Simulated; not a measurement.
**Mending a single-point calculation on BN**

System: BN (P2₁, 4 atoms in the cell).
Method of run 1: DFT, LDA, plane waves, PAW, no spin polarisation.

The structure derives from a Materials Project entry. Some settings of this run were made unusual or wrong on purpose. Text and figures count atoms from 1; the logs count them from 0 in places.

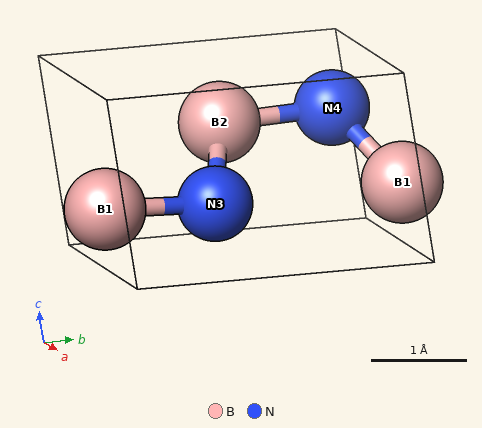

Fig. 1: The structure as given in the input (ball-and-stick view of the cell of the calculation, set on other vectors, seen slightly off an axis; atoms are numbered from 1 in the order of the input).

Input file, run 1:
```yaml
crystal:
  lattice:
    - [2.15996828, 0.0, 0.0]
    - [-1.07998414, 1.74821252, 0.0]
    - [0.0, 0.0, 3.34017203]
  atoms:
    - { symbol: B, position: [0.6513743757, 0.3333333333, 0.999708731] }
    - { symbol: B, position: [0.3486256243, 0.6666666667, 0.499708731] }
    - { symbol: "N", position: [0.6830339441, 0.3333333333, 0.625291269] }
    - { symbol: "N", position: [0.3169660559, 0.6666666667, 0.125291269] }
basis:
  ecutwfc: 520.0
kpoints:
  mp_grid: { grid: [12, 12, 6] }
hamiltonian:
  xc: lda
  pseudopotentials: { kind: paw }
scf:
  occupations: { method: gaussian, width: 0.05 }
  max_iter: 100
output:
  forces: true
  eigenvalues: true
  stress: true
```

Command:
```bash
dft run input.yaml --threads 1 --pin off --max-ram 2048MiB --backend cpu --events-out ev --progress --plain --runs-dir out
```

Hardware: 1 thread of Arm Neoverse N1, 54 GiB of memory available, shared host.

Output, shortened to warnings, some set-up lines, iterations and results (run 1):
```
Basis set: ecut = 520 eV, 331 PW (Γ)
Symmetry: 2 space group operations
k-points: 296 of 864 (time reversal used)
Initial density: superposition of atomic densities (neutral atoms: chi_scale 0, normalization atom), corrected by the library's trained network
[...]
SCF iter   1: F=—  HF=-1038.098328 eV  |F-HF|=—  |Δ(HF+E_count)|=         —  Δρ=3.47e-2  dr2=6.84e-2  ethr=1.77e-3  ⟨swp⟩=6.4  Hψ=24510  notcnv=0
SCF iter   2: F=—  HF=-1038.081067 eV  |F-HF|=—  |Δ(HF+E_count)|=   1.73e-2  Δρ=1.32e-2  dr2=8.27e-3  ethr=4.28e-4  ⟨swp⟩=2.1  Hψ=7318  notcnv=0
SCF iter   3: F=—  HF=-1038.081090 eV  |F-HF|=—  |Δ(HF+E_count)|=   2.27e-5  Δρ=2.02e-3  dr2=1.89e-4  ethr=5.17e-5  ⟨swp⟩=2.7  Hψ=6494  notcnv=0
SCF iter   4: F=—  HF=-1038.081175 eV  |F-HF|=—  |Δ(HF+E_count)|=   8.47e-5  Δρ=4.91e-4  dr2=7.09e-6  ethr=1.18e-6  ⟨swp⟩=2.4  Hψ=5813  notcnv=0
SCF iter   5: F=—  HF=-1038.081186 eV  |F-HF|=—  |Δ(HF+E_count)|=   1.10e-5  Δρ=3.18e-5  dr2=3.24e-8  ethr=4.43e-8  ⟨swp⟩=2.2  Hψ=5689  notcnv=0
SCF iter   6: F=-1038.081186 eV  HF=-1038.081186 eV  |F-HF|=5.68e-11  |Δ(HF+E_count)|=   2.97e-8  Δρ=2.29e-6  dr2=1.92e-10  ethr=2.02e-10  ⟨swp⟩=3.9  Hψ=17617  notcnv=0
SCF 1 converged in 6 iterations: F = -1038.081186 eV  dr2 = 1.92e-10
SCF converged after 6 iterations
Free energy (F): -1038.081186 eV
Harris-Foulkes:  -1038.081186 eV  (|F-HF|=5.68e-11)
Internal energy: -1038.081186 eV  (E = F + TS)
E sigma→0 (E₀):  -1038.081186 eV
Fermi energy:    26.187363 eV
--- Per-component energies (eV) ---
  E_band       = 195.870458
  E_kinetic    = 466.053729
  E_local      = -233.227769  (includes V_loc(G=0)·N_el)
  E_nonlocal   = 141.704673
  E_hartree    = 70.004488
  E_xc         = -205.912056
  E_vxc        = -257.764612  (∫ρ·V_xc dr)
  E_paw        = -395.059598  (= ΣΔE_a)
  E_vpaw       = -60.904625  (= ΣTr[D̂ρ^β])
  E_aug_tail   = 0.000016  (compensation charges beyond the density's cutoff)
  E_ewald      = -881.896425
  E_core_change = 0.251757  (= ΣΔE_core)
  E_smearing   = -0.000000  (= −TS)
  E_closure    = -0.000000  (closes the sum)
  Σ components = -1038.081186   (vs F -1038.081186, Δ=0.00e0)
--- Forces (eV/Å), atoms counted from 1 ---
  atom   1  B      0.01747199     3.33920930     1.13353425
  atom   2  B     -0.01747199    -3.33920930     1.13353425
  atom   3  N     -0.44688103     3.53033403    -1.13352386
  atom   4  N      0.44688103    -3.53033403    -1.13352386
  max |Σ_I F_I| component: 2.08e-5 eV/Å
--- Stress (GPa, compression-positive) ---
      556.139620       4.560104       0.000000
        4.560105     752.474017       0.000000
        0.000000       0.000000     803.485874
  P = ⅓ Tr σ = 704.0332 GPa (7040.332 kbar)
```

What should be changed in this input?

Answer. A setting was made wrong on purpose: a lattice far too small (`crystal.lattice`). The atoms are squeezed together and the pressure is enormous. The run converged all the same; its numbers are those of the faulty input and shouldn't be used.

A run of the same system that converges differs from this input as follows (lines with − go, lines with + come):
```diff
-    - [2.15996828, 0.0, 0.0]
-    - [-1.07998414, 1.74821252, 0.0]
-    - [0.0, 0.0, 3.34017203]
+    - [2.6999603478, 0.0, 0.0]
+    - [-1.3499801739, 2.1852656546, 0.0]
+    - [0.0, 0.0, 4.1752150364]
-  max_iter: 100
```

Output, shortened to warnings, some set-up lines, iterations and results (run 2):
```
Basis set: ecut = 520 eV, 659 PW (Γ)
Symmetry: 2 space group operations
k-points: 296 of 864 (time reversal used)
Initial density: superposition of atomic densities (neutral atoms: chi_scale 0, normalization atom), corrected by the library's trained network
[...]
SCF iter   1: F=—  HF=-1052.548329 eV  |F-HF|=—  |Δ(HF+E_count)|=         —  Δρ=9.55e-3  dr2=1.73e-2  ethr=1.77e-3  ⟨swp⟩=5.4  Hψ=18806  notcnv=0
SCF iter   2: F=—  HF=-1052.543589 eV  |F-HF|=—  |Δ(HF+E_count)|=   4.74e-3  Δρ=4.14e-3  dr2=1.68e-3  ethr=1.08e-4  ⟨swp⟩=2.9  Hψ=8922  notcnv=0
SCF iter   3: F=—  HF=-1052.543054 eV  |F-HF|=—  |Δ(HF+E_count)|=   5.35e-4  Δρ=1.70e-3  dr2=2.23e-4  ethr=1.05e-5  ⟨swp⟩=2.0  Hψ=5430  notcnv=0
SCF iter   4: F=—  HF=-1052.542985 eV  |F-HF|=—  |Δ(HF+E_count)|=   6.93e-5  Δρ=2.56e-4  dr2=4.75e-6  ethr=1.39e-6  ⟨swp⟩=1.1  Hψ=3646  notcnv=0
SCF iter   5: F=—  HF=-1052.542984 eV  |F-HF|=—  |Δ(HF+E_count)|=   2.97e-7  Δρ=1.82e-5  dr2=3.11e-8  ethr=2.97e-8  ⟨swp⟩=2.4  Hψ=5765  notcnv=0
SCF iter   6: F=-1052.542984 eV  HF=-1052.542984 eV  |F-HF|=6.84e-10  |Δ(HF+E_count)|=   3.74e-9  Δρ=4.04e-6  dr2=1.14e-9  ethr=1.95e-10  ⟨swp⟩=1.7  Hψ=12064  notcnv=0
SCF 1 converged in 6 iterations: F = -1052.542984 eV  dr2 = 1.14e-9
SCF converged after 6 iterations
Free energy (F): -1052.542984 eV
Harris-Foulkes:  -1052.542984 eV  (|F-HF|=6.84e-10)
Internal energy: -1052.542984 eV  (E = F + TS)
E sigma→0 (E₀):  -1052.542984 eV
Fermi energy:    13.003624 eV
--- Per-component energies (eV) ---
  E_band       = 42.627151
  E_kinetic    = 365.461981
  E_local      = -364.071030  (includes V_loc(G=0)·N_el)
  E_nonlocal   = 116.745316
  E_hartree    = 100.713170
  E_xc         = -183.866317
  E_vxc        = -229.473444  (∫ρ·V_xc dr)
  E_paw        = -382.260736  (= ΣΔE_a)
  E_vpaw       = -47.461772  (= ΣTr[D̂ρ^β])
  E_aug_tail   = 0.000014  (compensation charges beyond the density's cutoff)
  E_ewald      = -705.517140
  E_core_change = 0.251757  (= ΣΔE_core)
  E_smearing   = -0.000000  (= −TS)
  E_closure    = 0.000000  (closes the sum)
  Σ components = -1052.542984   (vs F -1052.542984, Δ=0.00e0)
--- Forces (eV/Å), atoms counted from 1 ---
  atom   1  B      0.38680692     0.04389526     0.00417998
  atom   2  B     -0.38680692    -0.04389526     0.00417998
  atom   3  N     -0.49492294     0.20821267    -0.00417791
  atom   4  N      0.49492294    -0.20821267    -0.00417791
  max |Σ_I F_I| component: 4.14e-6 eV/Å
--- Stress (GPa, compression-positive) ---
      -55.846450       1.271548       0.000000
        1.271548      -7.745278       0.000000
        0.000000       0.000000      -3.932305
  P = ⅓ Tr σ = -22.5080 GPa (-225.080 kbar)
```

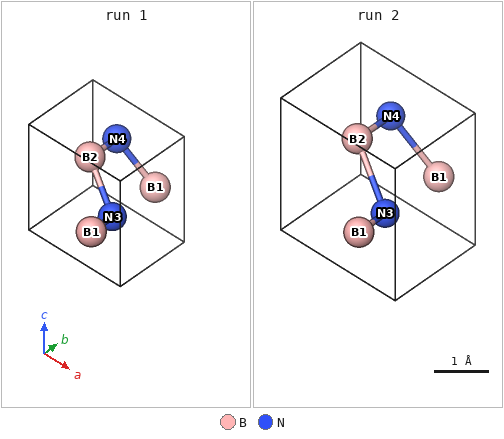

Fig. 2: The two input geometries at one scale (ball-and-stick view of the cell of the calculation, set on other vectors, seen slightly off an axis). No atom moves by more than 0.005 Å relative to the cell. The drawn cell changes as follows: a = c 2.055 → 2.569 Å (+25.0 %), b 3.340 → 4.175 Å (+25.0 %); the volume changes by +95.3 %. Among the contacts that change: B1–N4 1.299 → 1.624 Å, B1–N3 1.252 → 1.566 Å.

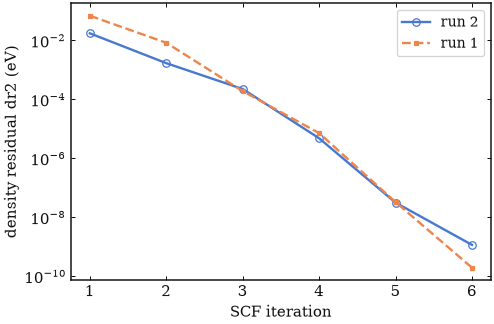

Fig. 3: Convergence of the two runs: density residual dr2 against the SCF iteration. Run 2 takes 6 iterations in all, and run 1 takes 6.

The two runs side by side:

```tsv
quantity	run 1	run 2
outcome	converged	converged
free energy per atom (eV)	−259.5203	−263.1357
gap on the mesh (eV)	2.70	4.89
pressure (GPa)	704.03	−22.51
volume per atom (Å³)	3.15	6.16
largest force (eV/Å)	3.735	0.537
SCF iterations	6	6
irreducible k-points	296	296
plane waves at Γ	331	659
wall time (shared host)	13 s	18 s
```

With the same functional and potentials, run 2 lies 3615.4 meV per atom lower. The gap on the mesh goes from 2.70 to 4.89 eV. The pressure goes from 704.03 to −22.51 GPa. The largest force goes from 3.735 to 0.537 eV/Å. The volume per atom goes from 3.15 to 6.16 Å³. The number of SCF iterations is the same. The plane waves at Γ go from 331 to 659. On the same kind of shared host run 2 took about 1.4 times as long.
